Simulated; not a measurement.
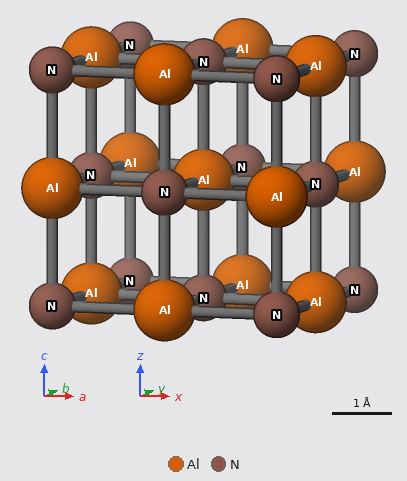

A scan of crystalline AlN (Fm-3m): the cell is strained equally along x and y and separately along z, with the atoms kept at their fractional coordinates. x, y and z are the Cartesian axes of the input. The picture shows the reference cell. The picture is a ball-and-stick view of the conventional cell (4 times the calculation's cell), seen slightly off an axis. Lengths and directions refer to the drawn axes.

All numbers below come from DFT PBE, scalar-relativistic, plane waves, PAW. Settings: plane-wave cutoff 420 eV; k-point mesh 10 × 10 × 10; occupations gaussian; smearing width 0.05 eV; no spin polarisation. Energies (free energies at the smearing named) are counted from the cell as listed in its source, which wasn't relaxed.

```
Al N
1.0
     0.00000    2.03452    2.03452
     2.03452    0.00000    2.03452
     2.03452    2.03452    0.00000
Al N
1 1
Direct
  0.50000 0.50000 0.50000
  0.00000 0.00000 0.00000
```

### Predict the energy profile on a grid with rows −0.030, −0.015, 0.000, 0.015, 0.030 and columns −0.030, −0.015, 0.000, 0.015, 0.030 (strain along x and y; strain along z).

Rows: strain along x and y; columns: strain along z; values in meV/atom.

```csv
,−0.030,−0.015,0.000,0.015,0.030
−0.030,60.3,43.1,32.1,26.4,25.2
−0.015,27.9,14.8,7.8,6.1,8.7
0.000,11.8,2.9,0.0,2.1,8.5
0.015,9.9,5.1,6.2,12.2,22.3
0.030,19.9,19.2,24.3,34.1,47.9
```

In pairs of (strain along x and y; strain along z): the lowest computed point lies at (0.000, 0.000) (0.0 meV/atom), the highest at (−0.030, −0.030) (60.3 meV/atom). The valley is tilted: raising the in-plane strain is made harder by raising the strain along z. Over the ranges scanned the energy rises more along the first axis, the in-plane strain. The pressure runs from −18.5 GPa at (0.030, 0.030) to 28.0 GPa at (−0.030, −0.030).

As a map, interpolated between the computed points (dots):

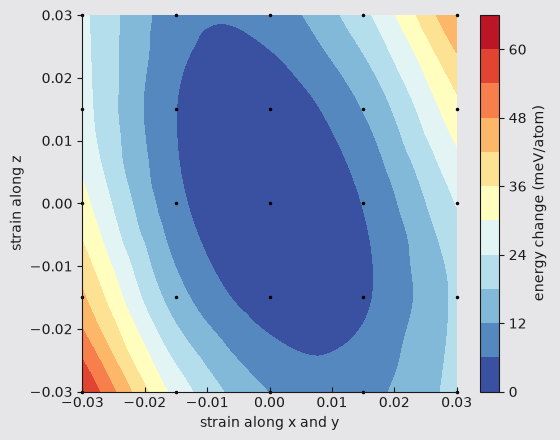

Cost: 25 of the runs behind this (PBE single point; inputs of 2 atoms) took 0.53 to 1.1 s of wall time each (median 0.88 s), on one thread of AMD EPYC 7R13 (Zen 3). Launch command: `dft run input.yaml --threads 1 --pin off --max-ram 2560MiB --backend cpu --events-out ev --progress --plain --runs-dir out`. The hosts were shared with other jobs. The program was a development build.
